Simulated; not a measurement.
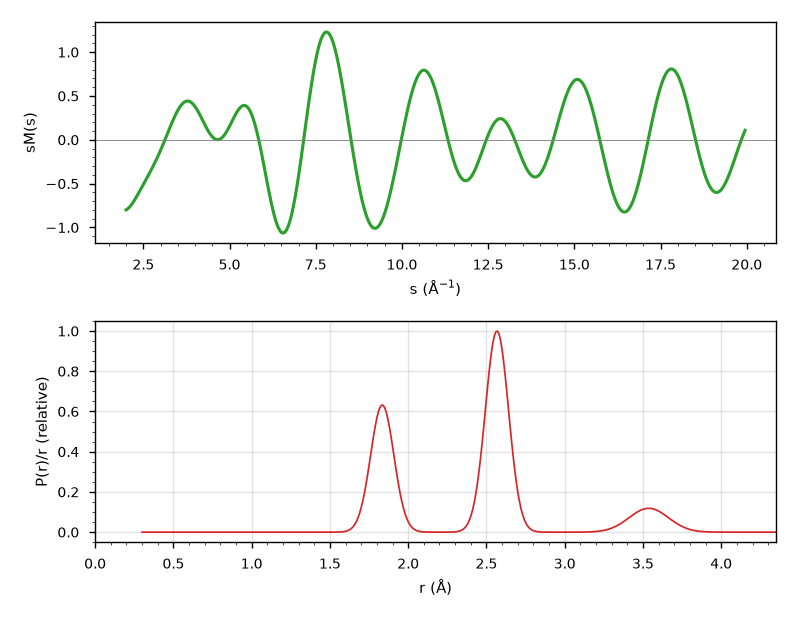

Simulated gas electron diffraction: reduced molecular intensity sM(s) from the Debye equation in the first Born approximation (top) and the radial distribution curve (bottom) of GaN. Each pair of atoms contributes with weight ZᵢZⱼ/r; damping constant 0.0015 Å²; vibrational amplitudes assumed, not computed: 0.05 Å for bonds, 0.078 Å for bonds to H, 0.06 + 0.015 r up to 0.15 Å for other pairs. The geometry is the end point of an optimisation (DFT PBE, scalar-relativistic, plane waves, PAW); it may be a saddle point or a higher isomer.

Q: Read the positions of the first 3 clear peaks and name the main pairs (– for bonds).

A: Peak 1, 1.83 Å: Ga–N 1.83 Å (×6)
Peak 2, 2.57 Å: Ga–Ga 2.57 Å (×3)
Peak 3, 3.54 Å: Ga···N 3.53–3.54 Å (×3), N···N 3.55 Å (×3)

Cost: the PBE relaxation behind this (6 atoms in its input) took 55 s of wall time on 4 threads of Arm Neoverse V2, with a peak memory of 1.2 GiB. The host was shared, so the time is rough. The program was a development build.
